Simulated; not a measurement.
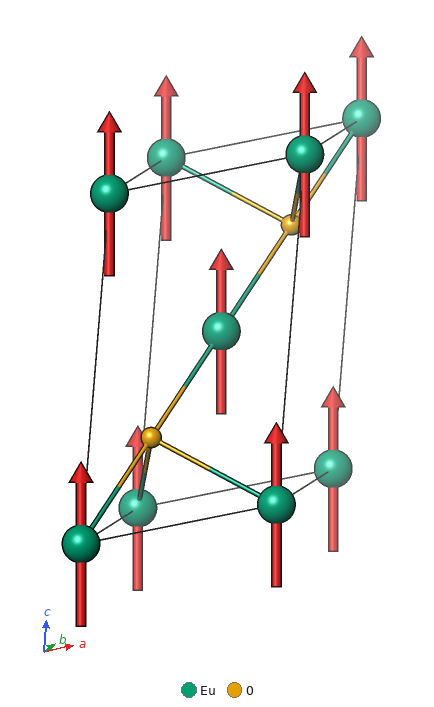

View slightly off an axis, drawn as a ball-and-stick model. Thin lines show the cell (the run's own, in a reduced setting), with boundary atoms drawn in all their periodic places. Arrows are the site magnetic moments above 0.25 μB (those induced on non-metal atoms are left out); longer means larger, and red and blue are up and down (without spin-orbit coupling the axis itself is arbitrary).

This is the lowest state found for EuO. Level of theory: DFT, PAW plane waves, PBE+U. Settings were an energy cutoff of 420 eV, k-points about 0.34 Å⁻¹ apart, Fermi-Dirac smearing of 0.058 eV, U_eff = 7.45 eV on Eu f, collinear spins.

> Name the magnetic order and give the moments.

Ferromagnetic (within this cell). Site moments: 2 Eu +6.7 μB. The net spin moment of the whole cell is 14.0 μB, including what lies between the atoms and on sites without an arrow.

Note that this is a structure as deposited in the Crystallography Open Database, scaled to 96.3 % of the listed volume, and that it hasn't been relaxed. The program was used for an electronic-structure calculation on it.

At this level of theory the cell isn't at rest (compressed, at 6 GPa), so its distances can differ from those at equilibrium, the more so the softer the solid, and its magnetic state may change on relaxation.

The run behind this (4 atoms in its input) took 59 s (wall time) on one thread (processor not recorded). The program was a development build.
